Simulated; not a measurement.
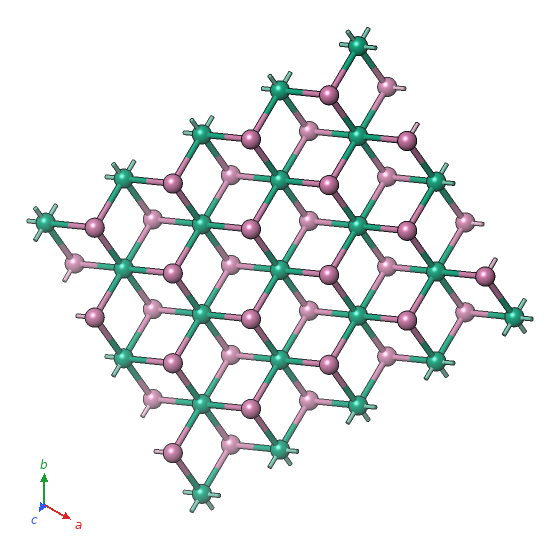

A cut-out of a periodic net derived from a crystal structure. Nodes are coloured by topological kind. One layer is drawn. Edges to nodes outside the piece are drawn as stubs.

What net is this?

A binodal (3,6)-connected, two-periodic (layers) net. It is the kgd net, known from the layers of CdI2 (1T type).

Give point symbol and coordination sequence of each kind of node.

3-connected node: 4^3, sequence 3, 12, 9, 24, 15, 36; 6-connected node: 4^6.6^6.8^3, sequence 6, 6, 18, 12, 30, 18.

Origin of the net. System MgCl₂ (space group R-3m, No. 166); source of the atomic positions: a calculation's input that goes back to an entry of the Crystallography Open Database (an earlier step may have relaxed or displaced it). Bonds are taken as Cl–Mg below 2.9 Å; no other contact counts. Simplification: prune 0- and 1-connected atoms, fold 2-connected ones into links. Cl is a 3-connected node; Mg is a 6-connected node, in the ratio 2:1.

Timing: the run behind this (3 atoms in its input) took 23 s of wall time on one thread (processor not recorded). The program was a development build.
